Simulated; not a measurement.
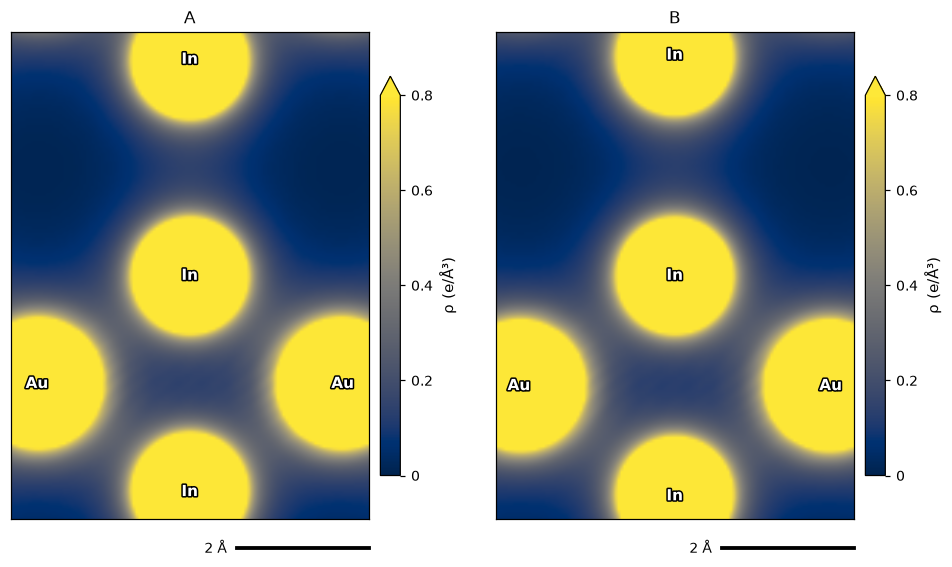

In$_{2}$Au. The valence pseudo-density of two cells that differ in size, on the (011̄) plane of each (indices in the axes of the calculation cell), at one length scale and on one colour scale; one has 23.6 and the other 25.0 Å³ an atom.

These are results of DFT r2SCAN, scalar-relativistic, plane waves, PAW, not measurements.

In a PAW calculation such maps are meaningful between the atoms, not at the nuclei.

The larger cell:

```xyz
3
Lattice="0.0000 3.3492 3.3492 3.3492 0.0000 3.3492 3.3492 3.3492 0.0000" Properties=species:S:1:pos:R:3 pbc="T T T"
In    1.6746    1.6746    1.6746
In    5.0238    5.0238    5.0238
Au    0.0000    0.0000    0.0000
```

The smaller cell: a = 4.645 Å, b = 4.645 Å, c = 4.645 Å, α = 60.00°, β = 60.00°, γ = 60.00°.

**Which is the denser cell? Describe the effect of the change.**

Panel A is the smaller cell, by 6 % in volume. From the larger cell to the smaller, the shortest In–Au contact goes from 2.90 to 2.84 Å, and the density at its midpoint from 0.27 to 0.3 e/Å³; the pressure goes from −3.1 to 0.0 GPa.

Run times: of two timed runs behind this (r2SCAN single point; inputs of 3 atoms), the shorter needed 27 s of wall time and the longer 78 s, on one thread of Arm Neoverse V1. The hosts were shared with other jobs. The program was a development build.
